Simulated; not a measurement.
System: CaAu₅.

```cif
data_structure
_symmetry_space_group_name_H-M 'P 1'
_symmetry_Int_Tables_number 1
_cell_length_a 7.4206
_cell_length_b 7.4206
_cell_length_c 7.4206
_cell_angle_alpha 90.000
_cell_angle_beta 90.000
_cell_angle_gamma 90.000
_cell_volume 408.61
loop_
_atom_site_label
_atom_site_type_symbol
_atom_site_fract_x
_atom_site_fract_y
_atom_site_fract_z
_atom_site_occupancy
Ca1 Ca 0.50000 0.50000 0.00000 1
Ca2 Ca 0.00000 0.50000 0.50000 1
Ca3 Ca 0.00000 0.00000 0.00000 1
Ca4 Ca 0.50000 0.00000 0.50000 1
Au1 Au 0.75000 0.75000 0.25000 1
Au2 Au 0.25000 0.75000 0.75000 1
Au3 Au 0.25000 0.25000 0.25000 1
Au4 Au 0.75000 0.25000 0.75000 1
Au5 Au 0.12476 0.87524 0.37524 1
Au6 Au 0.62476 0.87524 0.87524 1
Au7 Au 0.62476 0.37524 0.37524 1
Au8 Au 0.12476 0.37524 0.87524 1
Au9 Au 0.12476 0.62476 0.12476 1
Au10 Au 0.62476 0.62476 0.62476 1
Au11 Au 0.62476 0.12476 0.12476 1
Au12 Au 0.12476 0.12476 0.62476 1
Au13 Au 0.37524 0.62476 0.37524 1
Au14 Au 0.87524 0.62476 0.87524 1
Au15 Au 0.87524 0.12476 0.37524 1
Au16 Au 0.37524 0.12476 0.87524 1
Au17 Au 0.37524 0.87524 0.12476 1
Au18 Au 0.87524 0.87524 0.62476 1
Au19 Au 0.87524 0.37524 0.12476 1
Au20 Au 0.37524 0.37524 0.62476 1
```

Space group F-43m; computed pressure about 25 GPa in this cell; computed without spin polarisation.

All numbers below come from an electronic-structure code, DFT r2SCAN, scalar-relativistic, plane waves, PAW.

**What can the converged valence pseudo-density and electron localisation function tell about the bonding?**

Au–Au (2.63 Å): the density is about 0.48 e/Å³ at the midpoint; the ELF is about 0.25 at the midpoint (no localised pair shows between them).
Ca–Au (3.08 Å): the density is about 0.16 e/Å³ at the midpoint, with its minimum of 0.13 e/Å³ about 1.3 Å from Ca; the ELF is about 0.20 at the midpoint: no shared electron pair shows on this line.
Ca–Au (3.21 Å): the density is about 0.12 e/Å³ at the midpoint, with its minimum of 0.1 e/Å³ about 1.4 Å from Ca; the ELF is about 0.20 at the midpoint; no shared electron pair shows on this line.

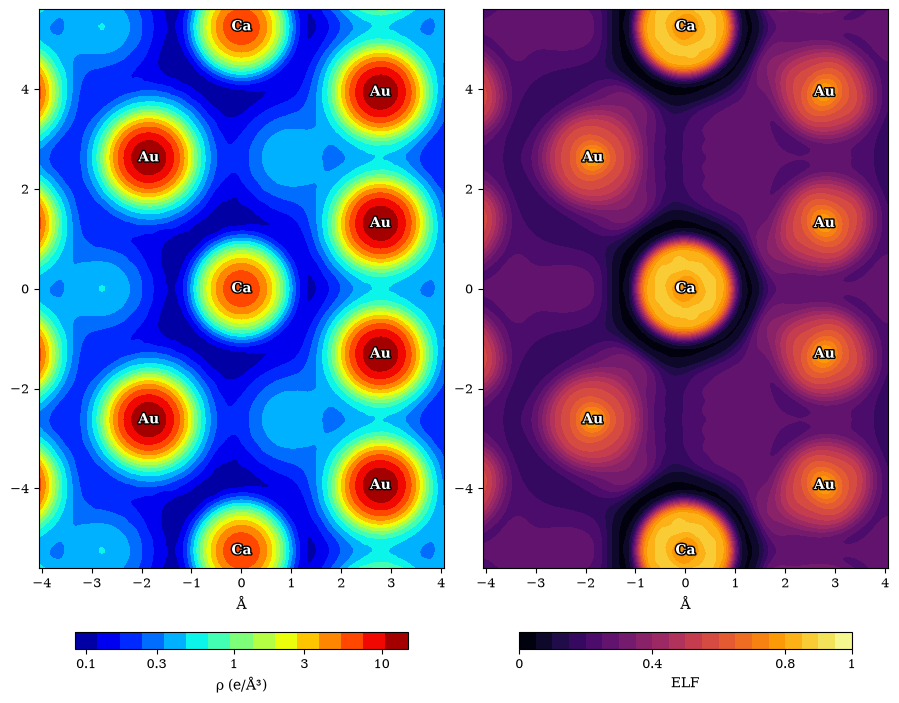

Computed valence pseudo-density and electron localisation function on the (110) plane of the conventional cell, in this order. 

The density is the valence pseudo-density of a PAW calculation; it isn't the true density close to the nuclei.

Run time: the run behind this (6 atoms in its input) took 95 s (wall time) on one thread of Intel Xeon Platinum 8488C (Sapphire Rapids), with a peak memory of 0.74 GiB. The command was `dft run input.yaml --threads 1 --pin off --max-ram 2560MiB --backend cpu --events-out ev --progress --plain --runs-dir out`. The host was shared with other jobs. The program was a development build.
